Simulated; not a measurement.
System: rutile TiO$_{2}$, space group P4_2/mnm (No. 136), 6 atoms in the cell.

```
Ti O
1.0
     4.59984    0.00000    0.00000
     0.00000    4.59984    0.00000
     0.00000    0.00000    2.95921
Ti O
2 4
Direct
  0.00000 0.00000 0.50000
  0.50000 0.50000 0.00000
  0.30432 0.30432 0.50000
  0.19568 0.80432 0.00000
  0.80432 0.19568 0.00000
  0.69568 0.69568 0.50000
```

r2SCAN, all-electron LAPW, no spin polarisation, no spin-orbit coupling, 6×6×9 k mesh.

What will the band structure look like? The path is Γ–X–M–Γ–Z–R–A–Z.

The material is gapped. The gap along this path is 2.19 eV and direct: both edges lie at Γ. At M the lowest conduction band lies only 0.04 eV higher. The top valence level at Γ is a single band, not degenerate (spin aside). The top valence band spans 1.7 eV and the lowest conduction band 1.1 eV. The direct gaps are 4.76 eV at Z, 3.63 eV at A and 2.19 eV at Γ.

LDA, GGA and most meta-GGA functionals understate gaps. The cell is a database's computed one.

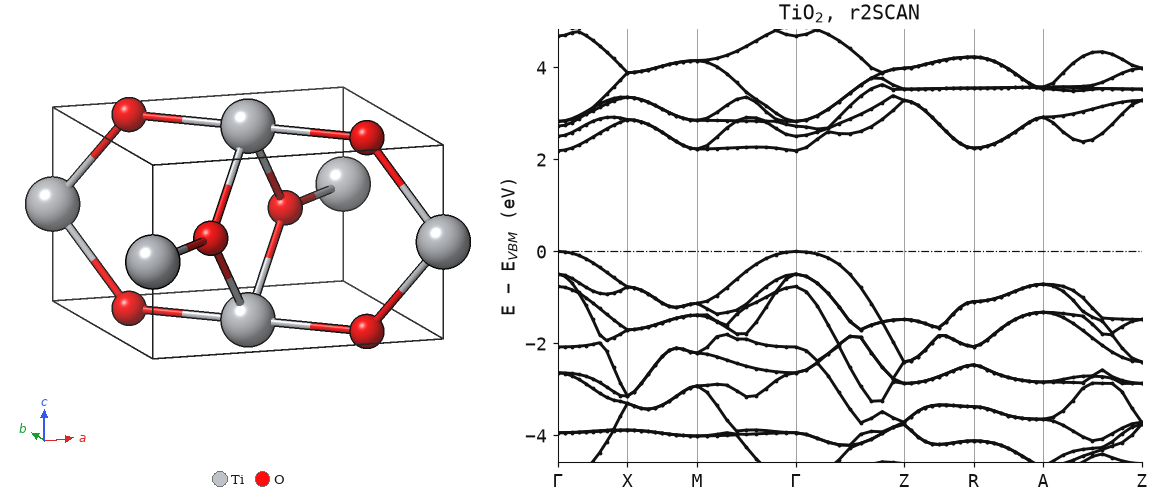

Band structure, beside the structure. Energies are counted from the top of the valence band. The path runs straight from each named point to the next.

The r2SCAN band structure behind this (6 atoms in its input) took 9.7 s (wall time) on 4 threads of AMD EPYC 9R45 (Zen 5), with a peak memory of 0.76 GiB. Command: `dft run input.yaml --threads 4 --pin off --max-ram 12288MiB --backend cpu --events-out ev --progress --plain --runs-dir out`. The host was shared, and the program was a development build.
